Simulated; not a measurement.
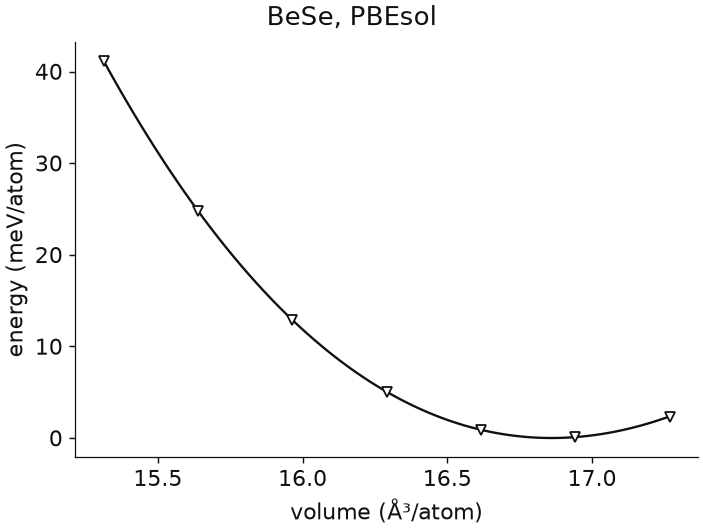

The plot gives the computed energy against volume for BeSe, space group F-43m (No. 216).

The given structure:
```xyz
2
Lattice="0.0000 2.5350 2.5350 2.5350 0.0000 2.5350 2.5350 2.5350 0.0000" Properties=species:S:1:pos:R:3 pbc="T T T"
Se    3.8025    3.8025    3.8025
Be    0.0000    0.0000    0.0000
```

Calculation: all-electron LAPW DFT, no spin polarisation; energies at scaled volumes of the given cell, shape and fractions fixed, counted from the fit's minimum, third-order Birch-Murnaghan fit. Level: PBEsol.

k mesh 9×9×9; occupations Fermi–Dirac; smearing width 0.05 eV; potentials all electron LAPW, scalar relativistic; program settings basis error eV/atom 0.001.

From this curve and the settings, what does the calculation give for the pressure at the same points?

The pressure falls from 9.22 GPa at volume 15.31 Å³/atom to −1.80 GPa at 17.27 Å³/atom, and changes sign near 16.87 Å³/atom.

| volume (Å³/atom) | pressure (GPa) |
| --- | --- |
| 15.31 | 9.22 |
| 15.64 | 6.92 |
| 15.96 | 4.83 |
| 16.29 | 2.93 |
| 16.62 | 1.20 |
| 16.94 | −0.37 |
| 17.27 | −1.80 |

Cost: the PBEsol equation of state behind this (2 atoms in its input) needed 56 s of wall time on one thread of Arm Neoverse V1. The host was shared, and the program was a development build.
